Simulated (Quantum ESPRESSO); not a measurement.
Relaxation of cell and atoms, with input and output: BaTiO$_{3}$ (part 2 of 2)

The same run, continued: BaTiO$_{3}$ (R3m, 5 atoms in the cell); Kohn-Sham DFT of a periodic cell, PBE with D3(BJ), PseudoDojo 0.4.1 SR PBE standard, no spin polarisation (Quantum ESPRESSO 7.5); cutoff 1142.88 eV, 7×7×7 k-mesh, fermi-dirac of 0.05 eV. The structure derives from an entry of the Crystallography Open Database.

### Log, continued
```
   -46.1625 -22.4476 -22.4448 -22.4362 -14.6541  -6.6133  -5.9395  -5.9219
     0.1427   0.2073   0.3229   7.3884   7.5918   7.8102   8.3357   8.4690
     8.9037   9.0013   9.5279   9.6455  12.6926  12.9275  12.9990  14.8330
    15.3621  15.8915  15.9810  18.0687

          k =-0.2013-0.1162 0.3270 (  5720 PWs)   bands (ev):

   -46.1618 -22.4662 -22.4648 -22.4348 -14.5765  -6.5408  -5.9234  -5.8504
     0.1246   0.3375   0.3828   6.6087   7.0687   7.1286   7.6394   7.9005
     8.4684   9.0635   9.1606   9.6509  13.3595  13.4824  13.7100  15.1097
    16.6679  17.1391  17.9016  18.5925

          k =-0.2013-0.2324 0.4088 (  5719 PWs)   bands (ev):

   -46.1615 -22.4817 -22.4645 -22.4342 -14.5473  -6.5076  -5.8907  -5.8273
     0.1515   0.2784   0.4107   6.2558   6.6695   6.9721   7.4936   7.7708
     8.6056   8.8915   9.1385   9.7187  13.4344  13.8740  14.0265  15.1258
    17.1177  17.6940  18.4893  18.9258

          k =-0.2013 0.4649-0.0818 (  5713 PWs)   bands (ev):

   -46.1615 -22.4818 -22.4644 -22.4342 -14.5470  -6.5091  -5.8951  -5.8232
     0.1456   0.2900   0.4110   6.2275   6.5999   7.0770   7.4833   7.7848
     8.6141   8.9126   9.0966   9.7237  13.4184  13.8603  14.0354  15.1202
    17.1161  17.6944  18.4757  18.9681

          k =-0.2013 0.3487 0.0000 (  5718 PWs)   bands (ev):

   -46.1618 -22.4673 -22.4637 -22.4348 -14.5759  -6.5442  -5.9284  -5.8458
     0.1201   0.3396   0.3980   6.5755   6.8066   7.4400   7.6147   7.9355
     8.4886   9.0725   9.1061   9.6659  13.2779  13.4949  13.7227  15.0971
    16.6833  17.1236  17.8714  18.6695

          k =-0.3020-0.1743 0.4906 (  5724 PWs)   bands (ev):

   -46.1612 -22.4816 -22.4795 -22.4336 -14.5226  -6.3225  -5.9095  -5.8777
     0.1055   0.1443   0.4735   6.0932   6.3037   6.5813   7.4883   7.5242
     8.5377   9.0917   9.2499   9.9621  13.8782  13.9065  14.2242  15.1411
    17.6713  17.9550  18.2010  19.7502

          k =-0.3020 0.5230 0.0000 (  5724 PWs)   bands (ev):

   -46.1612 -22.4819 -22.4793 -22.4336 -14.5225  -6.3231  -5.9174  -5.8701
     0.0992   0.1533   0.4734   6.0756   6.2672   6.6380   7.4639   7.5500
     8.5374   9.1374   9.2005   9.9623  13.8610  13.9112  14.2291  15.1382
    17.6446  17.9942  18.1975  19.7267

          k = 0.0000-0.0000 0.2453 (  5728 PWs)   bands (ev):

   -46.1624 -22.4465 -22.4465 -22.4439 -14.6373  -6.5837  -5.9274  -5.9274
     0.1413   0.1413   0.4210   7.2405   7.6502   7.6502   8.1831   8.1831
     8.6172   9.2357   9.4384   9.4384  13.0280  13.0280  13.0599  15.3134
    15.3134  16.2531  16.2531  18.1074

          k = 0.0000-0.1162 0.3270 (  5716 PWs)   bands (ev):

   -46.1620 -22.4661 -22.4457 -22.4438 -14.5975  -6.5809  -5.9031  -5.8747
     0.1347   0.1639   0.4942   6.7610   7.3486   7.5371   7.8148   7.9345
     8.4050   9.1935   9.2434   9.3670  13.1047  13.4831  13.4990  15.2880
    16.1119  16.8796  17.1413  18.4822

          k =-0.0000-0.2324 0.4088 (  5725 PWs)   bands (ev):

   -46.1617 -22.4824 -22.4450 -22.4430 -14.5646  -6.6291  -5.8835  -5.7747
     0.1288   0.2960   0.4362   6.3064   7.1659   7.4449   7.4666   7.8266
     8.5249   9.0247   9.1355   9.1872  13.1509  13.8680  13.9341  15.2612
    16.5539  17.4853  17.9732  18.9417

          k =-0.0000 0.4649-0.0818 (  5710 PWs)   bands (ev):

   -46.1617 -22.4825 -22.4450 -22.4430 -14.5642  -6.6309  -5.8837  -5.7752
     0.1298   0.2834   0.4561   6.2779   7.0754   7.4539   7.5871   7.8231
     8.5266   8.9928   9.1560   9.2053  13.1416  13.8250  13.9321  15.2718
    16.5651  17.4788  17.9580  18.9208

          k =-0.0000 0.3487 0.0000 (  5714 PWs)   bands (ev):

   -46.1620 -22.4664 -22.4457 -22.4436 -14.5965  -6.5847  -5.9034  -5.8759
     0.1369   0.1595   0.5138   6.6998   7.2009   7.5410   7.9550   7.9977
     8.4353   9.0788   9.3177   9.4350  13.0613  13.3800  13.5059  15.3054
    16.1471  16.8561  17.1089  18.4824

          k = 0.0000 0.2324 0.0818 (  5732 PWs)   bands (ev):

   -46.1624 -22.4475 -22.4465 -22.4430 -14.6366  -6.5863  -5.9290  -5.9276
     0.1414   0.1431   0.4321   7.2006   7.5490   7.6376   8.2057   8.2460
     8.6792   9.1047   9.5029   9.6006  12.8157  13.0426  13.0841  15.3236
    15.3704  16.2283  16.2329  18.0846

          k =-0.1007-0.0581 0.4088 (  5728 PWs)   bands (ev):

   -46.1616 -22.4657 -22.4643 -22.4438 -14.5633  -6.4668  -5.9029  -5.8552
     0.0575   0.0966   0.4961   6.5705   7.0569   7.1385   7.6424   7.8216
     8.1418   9.0680   9.3430   9.5949  13.5415  13.5743  13.7419  15.6241
    16.6536  17.3719  17.8786  18.4254

          k =-0.1007-0.1743 0.4906 (  5725 PWs)   bands (ev):

   -46.1613 -22.4812 -22.4641 -22.4431 -14.5352  -6.4226  -5.8668  -5.8236
     0.0142   0.1308   0.3918   6.2567   6.7578   6.9967   7.4864   7.7330
     8.2229   9.0277   9.2618   9.6979  13.6018  13.9451  14.0520  15.6447
    17.1172  17.8936  18.4223  18.5804

          k =-0.1007 0.5230 0.0000 (  5726 PWs)   bands (ev):

   -46.1613 -22.4813 -22.4640 -22.4431 -14.5348  -6.4238  -5.8695  -5.8221
     0.0143   0.1289   0.4016   6.2203   6.6749   7.0991   7.4905   7.7406
     8.2276   9.0900   9.2138   9.7014  13.5847  13.9065  14.0598  15.6526
    17.1161  17.8899  18.3562  18.6470

          k =-0.1007 0.4068 0.0818 (  5720 PWs)   bands (ev):

   -46.1616 -22.4669 -22.4633 -22.4437 -14.5624  -6.4688  -5.9080  -5.8537
     0.0537   0.1021   0.5124   6.5045   6.8392   7.3267   7.6480   7.8721
     8.1770   9.1365   9.3126   9.6220  13.3862  13.5778  13.7579  15.6457
    16.6672  17.3429  17.8245  18.4448

          k =-0.1007 0.2906 0.1635 (  5712 PWs)   bands (ev):

   -46.1620 -22.4662 -22.4463 -22.4431 -14.5968  -6.5819  -5.9051  -5.8761
     0.1339   0.1657   0.5072   6.7218   7.2549   7.5292   7.8354   7.9669
     8.4361   9.1270   9.3546   9.4719  12.9505  13.4066  13.5493  15.3421
    16.1240  16.8464  17.1214  18.4440

          k =-0.2013-0.1162 0.5723 (  5729 PWs)   bands (ev):

   -46.1610 -22.4812 -22.4791 -22.4425 -14.5111  -6.2363  -5.8814  -5.8520
    -0.0104   0.0019   0.3023   6.0961   6.5782   6.5840   7.5264   7.5906
     8.0827   9.2122   9.3678   9.9671  13.9602  14.0025  14.2607  15.6790
    17.6359  17.8911  18.3789  19.1115

          k =-0.2013 0.5811 0.0818 (  5730 PWs)   bands (ev):

   -46.1610 -22.4814 -22.4789 -22.4425 -14.5109  -6.2343  -5.8894  -5.8474
    -0.0187   0.0080   0.3093   6.0764   6.4740   6.6947   7.4783   7.6202
     8.1088   9.2624   9.3439   9.9662  13.9170  13.9948  14.2704  15.6894
    17.6055  17.8936  18.3777  19.0641

          k =-0.2013 0.4649 0.1635 (  5719 PWs)   bands (ev):

   -46.1613 -22.4813 -22.4641 -22.4431 -14.5348  -6.4199  -5.8742  -5.8222
     0.0118   0.1309   0.4051   6.2277   6.6607   7.0758   7.4388   7.7590
     8.2463   9.1213   9.2723   9.7026  13.4810  13.9147  14.0835  15.6790
    17.0939  17.8824  18.3140  18.5956

          k =-0.2013 0.3487 0.2453 (  5709 PWs)   bands (ev):

   -46.1617 -22.4825 -22.4455 -22.4425 -14.5643  -6.6275  -5.8852  -5.7773
     0.1306   0.2904   0.4491   6.2923   7.0855   7.4383   7.4913   7.8419
     8.4549   9.0651   9.1786   9.3210  13.0059  13.8246  13.9650  15.3174
    16.5444  17.4638  17.9449  18.8851

          k = 0.4026 0.2324-0.4088 (  5731 PWs)   bands (ev):

   -46.1610 -22.4812 -22.4791 -22.4425 -14.5110  -6.2316  -5.8814  -5.8580
    -0.0098  -0.0085   0.3174   6.0834   6.5621   6.5829   7.4784   7.5864
     8.1441   9.2774   9.3644   9.9650  13.8720  14.0094  14.2726  15.7062
    17.6093  17.8408  18.3712  19.1124

          k = 0.4026 0.1162-0.3270 (  5721 PWs)   bands (ev):

   -46.1613 -22.4812 -22.4642 -22.4430 -14.5349  -6.4187  -5.8675  -5.8294
     0.0141   0.1221   0.4099   6.2400   6.7207   6.9860   7.4475   7.7272
     8.2624   9.1709   9.2624   9.6969  13.4746  13.9139  14.0801  15.6979
    17.0877  17.8557  18.3592  18.5453

          k = 0.3020 0.1743-0.2453 (  5709 PWs)   bands (ev):

   -46.1616 -22.4658 -22.4645 -22.4437 -14.5627  -6.4654  -5.9031  -5.8606
     0.0592   0.0923   0.5126   6.5224   7.0630   7.0765   7.5883   7.8277
     8.2253   9.2523   9.3019   9.6091  13.3291  13.5906  13.7709  15.6933
    16.6374  17.3283  17.8603  18.3647

          k = 0.0000-0.0000 0.4906 (  5737 PWs)   bands (ev):

   -46.1612 -22.4648 -22.4648 -22.4622 -14.5326  -6.3110  -5.8559  -5.8559
    -0.0910  -0.0910   0.4069   6.4851   7.0383   7.0383   7.3334   7.7402
     7.7402   9.4086   9.4086   9.6649  13.8163  13.8522  13.8522  16.5858
    16.5858  17.9296  17.9296  18.1596

          k =-0.0000-0.1162 0.5723 (  5736 PWs)   bands (ev):

   -46.1609 -22.4801 -22.4641 -22.4621 -14.5074  -6.2172  -5.8223  -5.8170
    -0.2087  -0.1008   0.2009   6.2277   6.8605   7.0331   7.1246   7.7157
     7.8153   9.3410   9.5999   9.7489  13.9052  14.1126  14.1618  16.4966
    17.1309  18.1270  18.1557  18.2486

          k = 0.0000 0.5811 0.0818 (  5743 PWs)   bands (ev):

   -46.1609 -22.4803 -22.4641 -22.4620 -14.5071  -6.2169  -5.8248  -5.8172
    -0.2078  -0.1004   0.2060   6.1861   6.7866   7.0391   7.2334   7.7110
     7.8266   9.3554   9.6238   9.7240  13.8783  14.0960  14.1713  16.4873
    17.1229  18.0988  18.1701  18.2581

          k = 0.0000 0.4649 0.1635 (  5740 PWs)   bands (ev):

   -46.1612 -22.4661 -22.4648 -22.4610 -14.5319  -6.3093  -5.8625  -5.8561
    -0.0909  -0.0889   0.4205   6.4013   6.8731   7.0496   7.4943   7.7359
     7.8251   9.4284   9.4959   9.6183  13.6389  13.8735  13.8957  16.5648
    16.6146  17.7928  17.9306  18.2178

          k =-0.1007-0.0581 0.6541 (  5736 PWs)   bands (ev):

   -46.1606 -22.4802 -22.4781 -22.4623 -14.4848  -6.0313  -5.8159  -5.7983
    -0.2874  -0.2612  -0.0482   6.0725   6.5795   7.0217   7.1864   7.6868
     7.7580   9.5842   9.6762   9.9867  14.1449  14.2417  14.3633  16.5664
    17.3650  17.7539  17.9859  18.2922

          k =-0.1007 0.6392 0.1635 (  5732 PWs)   bands (ev):

   -46.1606 -22.4804 -22.4780 -22.4622 -14.4846  -6.0259  -5.8243  -5.7966
    -0.2887  -0.2612  -0.0433   6.0454   6.5814   7.0210   7.1784   7.7116
     7.7669   9.6160   9.6704   9.9815  14.1087  14.2440  14.3729  16.5487
    17.3193  17.7632  18.0226  18.2810

          k =-0.1007 0.5230 0.2453 (  5733 PWs)   bands (ev):

   -46.1609 -22.4802 -22.4649 -22.4612 -14.5071  -6.2103  -5.8308  -5.8186
    -0.2084  -0.1049   0.2143   6.1906   6.7788   6.9996   7.1841   7.7237
     7.8860   9.4233   9.6106   9.7297  13.8023  14.0918  14.1984  16.5133
    17.0790  17.9199  18.1717  18.4034

          k = 0.5033 0.2906-0.3270 (  5746 PWs)   bands (ev):

   -46.1606 -22.4802 -22.4783 -22.4622 -14.4846  -6.0218  -5.8160  -5.8094
    -0.2941  -0.2605  -0.0373   6.0436   6.5838   6.9925   7.1813   7.6841
     7.8140   9.6339   9.6749   9.9793  14.0834  14.2517  14.3749  16.5386
    17.3196  17.7264  17.9906  18.3433

          k = 0.0000-0.0000 0.7358 (  5743 PWs)   bands (ev):

   -46.1603 -22.4794 -22.4794 -22.4760 -14.4634  -5.8525  -5.7609  -5.7609
    -0.4551  -0.4551  -0.3460   5.9412   6.5835   6.5835   7.6067   7.7272
     7.7272   9.9357   9.9357  10.0391  14.3210  14.4713  14.4713  16.8528
    16.8528  17.1808  18.0620  18.0620

          k = 0.0000 0.6973 0.2453 (  5738 PWs)   bands (ev):

   -46.1603 -22.4797 -22.4794 -22.4758 -14.4633  -5.8416  -5.7725  -5.7609
    -0.4563  -0.4548  -0.3434   5.9217   6.5851   6.5995   7.5556   7.7265
     7.7810   9.9484   9.9534  10.0219  14.3023  14.4761  14.4767  16.7545
    16.8377  17.2857  18.0286  18.0793

     the Fermi energy is    11.3633 ev

!    total energy              =    -274.86511620 Ry
     estimated scf accuracy    <          3.9E-12 Ry
     smearing contrib. (-TS)   =      -0.00000000 Ry
     internal energy E=F+TS    =    -274.86511620 Ry

     The total energy is F=E-TS. E is the sum of the following terms:
     one-electron contribution =     -74.20551985 Ry
     hartree contribution      =      60.85317680 Ry
     xc contribution           =     -56.11307833 Ry
     ewald contribution        =    -205.31026418 Ry
     DFT-D3 Dispersion         =      -0.08943064 Ry

     convergence has been achieved in  13 iterations

     Forces acting on atoms (cartesian axes, Ry/au):

     atom    1 type  1   force =    -0.00000000   -0.00000000    0.00022782
     atom    2 type  2   force =    -0.00000000    0.00000000   -0.00031980
     atom    3 type  3   force =     0.00003543   -0.00002046    0.00003066
     atom    4 type  3   force =    -0.00003543   -0.00002046    0.00003066
     atom    5 type  3   force =     0.00000000    0.00004091    0.00003066

     Total force =     0.000403     Total SCF correction =     0.000002

     Computing stress (Cartesian axis) and pressure

          total   stress  (Ry/bohr**3)                   (kbar)     P=        0.18
   0.00000081   0.00000000   0.00000000            0.12        0.00        0.00
  -0.00000000   0.00000081   0.00000000           -0.00        0.12        0.00
   0.00000000   0.00000000   0.00000202            0.00        0.00        0.30

=------------------------------------------------------------------------------=
   JOB DONE.
=------------------------------------------------------------------------------=
```

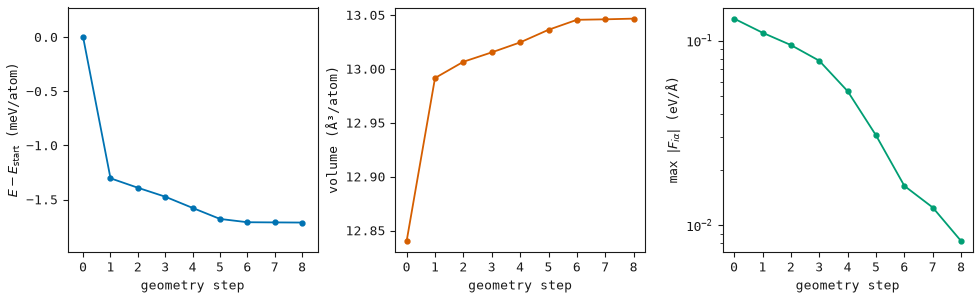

Progress of the relaxation, step by step (steps are counted from 0).

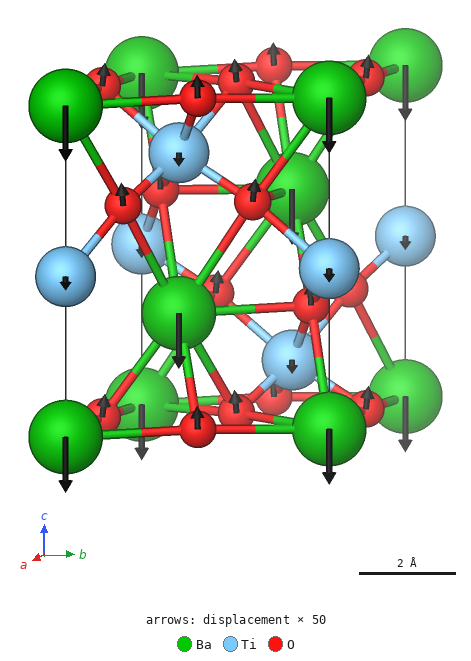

The starting structure with the displacements (without the part carried along by the change of the cell) as black arrows, magnified 50 times (ball-and-stick view of the cell 3 times as large as that of the calculation, set on its symmetry axes, seen slightly off an axis). The energy falls by 1.7 meV per atom in 8 geometry steps. The largest force component goes from 0.13 to 0.0082 eV/Å. The largest move relative to the cell is that of Ba1, 0.024 Å. Largest moves by element: Ba 0.024 Å, O 0.010 Å, Ti 0.006 Å. The volume changes by +1.6 %, with a = b 5.655 → 5.683 Å (+0.5 %), c 6.955 → 6.997 Å (+0.6 %). Among the contacts that change: Ba1–O3 2.885 → 2.930 Å, Ti2–O3 2.139 → 2.160 Å. The space group stays R3m (No. 160). (Atoms are counted from 1 in the order of the input.)

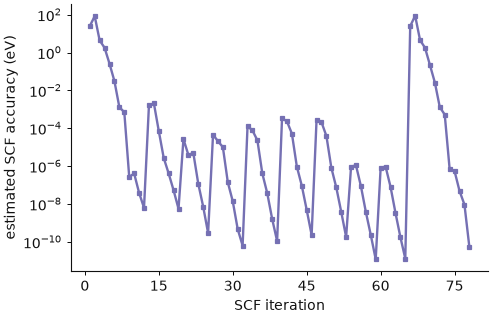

Convergence of the self-consistent field: estimated SCF accuracy against the iteration. The field takes 78 iterations in all.

The run was set up as follows.

### Input file
```
&CONTROL
  calculation = 'vc-relax'
  prefix = 'pwscf'
  outdir = './tmp'
  pseudo_dir = './pseudo'
  tprnfor = .true.
  tstress = .true.
  disk_io = 'low'
  nstep = 40
  forc_conv_thr = 0.0004
  etot_conv_thr = 1d-05
/
&SYSTEM
  ibrav = 0
  nat = 5
  ntyp = 3
  ecutwfc = 84
  nbnd = 28
  occupations = 'smearing'
  smearing = 'fd'
  degauss = 0.00367493
  vdw_corr = 'grimme-d3'
  dftd3_version = 4
/
&ELECTRONS
  conv_thr = 1d-09
  electron_maxstep = 120
  mixing_beta = 0.5
/
&IONS
  ion_dynamics = 'bfgs'
/
&CELL
  cell_dynamics = 'bfgs'
  press = 0
  press_conv_thr = 0.3
/
ATOMIC_SPECIES
Ba   137.3270 Ba.upf
Ti    47.8670 Ti.upf
O     15.9990 O.upf
CELL_PARAMETERS bohr
   5.3429485438    3.0847527799    4.3811287513
  -5.3429485438    3.0847527799    4.3811287513
   0.0000000000   -6.1695055600    4.3811287513
ATOMIC_POSITIONS bohr
Ba     0.0000000000    0.0000000000    0.0000000000
Ti     0.0000000000   -0.0000000001    6.3679706400
O      2.6239220299   -1.5149220903    4.5331539189
O     -2.6239220299   -1.5149220903    4.5331539189
O      0.0000000000    3.0298441804    4.5331539189
K_POINTS automatic
7 7 7 0 0 0
```

Launch command:
```bash
OMP_NUM_THREADS=1 mpirun -n 2 pw.x -nk 2 -in pw.in > pw.out
```

### Results in brief

| quantity | value |
| --- | --- |
| outcome | converged |
| space group (tolerance 0.01 Å) | R3m (160) |
| electrons treated | 40 |
| free energy | −3739.7304 eV |
| Fermi energy | 11.363 eV |
| gap on the k-point mesh | 2.53 eV |
| pressure | 0.02 GPa |
| final volume | 65.23 Å³ |
| largest force (length of the vector) at the end | 0.008 eV/Å |
| final cell | a = 4.026 Å, b = 4.026 Å, c = 4.026 Å, α = 89.80°, β = 89.80°, γ = 89.80° |
| hardware | 2 threads of Arm Neoverse V1, 24 GiB of memory available, shared host |
| wall time | 7.6 min (CPU time 15 min) |
| peak memory | 0.3 GiB |
